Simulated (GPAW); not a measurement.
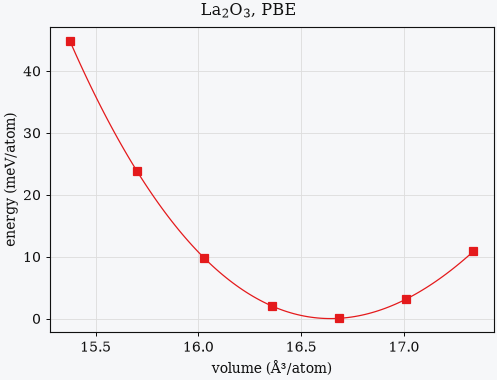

The picture above shows the energy against volume for La₂O₃, space group P-3m1 (No. 164).

Structure:
```
CELL_PARAMETERS angstrom
3.93078 0.00000 0.00000
-1.96539 3.40415 0.00000
0.00000 0.00000 6.11195
ATOMIC_POSITIONS crystal
La 0.33333 0.66667 0.24624
La 0.66667 0.33333 0.75376
O 0.00000 0.00000 0.00000
O 0.33333 0.66667 0.64589
O 0.66667 0.33333 0.35411
```

How it was computed, with GPAW 26.7.0: PAW DFT in plane waves, on a grid or in atomic orbitals, no spin polarisation; energies at scaled volumes of the given cell, shape and fractions fixed, counted from the fit's minimum, third-order Birch-Murnaghan fit. Level: PBE.

| setting | value |
| --- | --- |
| k mesh | 5×5×3 |
| occupations | Fermi–Dirac |
| smearing width | 0.05 eV |
| potentials | GPAW PAW data sets (gpaw data 1.2.1) |
| wave cutoff | 800 eV |
| program settings | basis pw |

From this curve and the settings, what does the calculation give for the pressure at the same points?

The pressure falls from 12.04 GPa at volume 15.38 Å³/atom to −4.93 GPa at 17.34 Å³/atom, and changes sign near 16.63 Å³/atom.

| volume (Å³/atom) | pressure (GPa) |
| --- | --- |
| 15.38 | 12.04 |
| 15.70 | 8.42 |
| 16.03 | 5.16 |
| 16.36 | 2.23 |
| 16.68 | −0.41 |
| 17.01 | −2.79 |
| 17.34 | −4.93 |

Limits of the calculation: compensation charges of f shells cut short; the atomic fractions, and in a volume scan the shape, are frozen while scaling, which makes layered, chain and framework solids too stiff.

The PBE equation of state behind this (5 atoms in its input) needed 5 min (wall time) on one thread of Arm Neoverse V2. The host was shared with other jobs, which can slow a run.
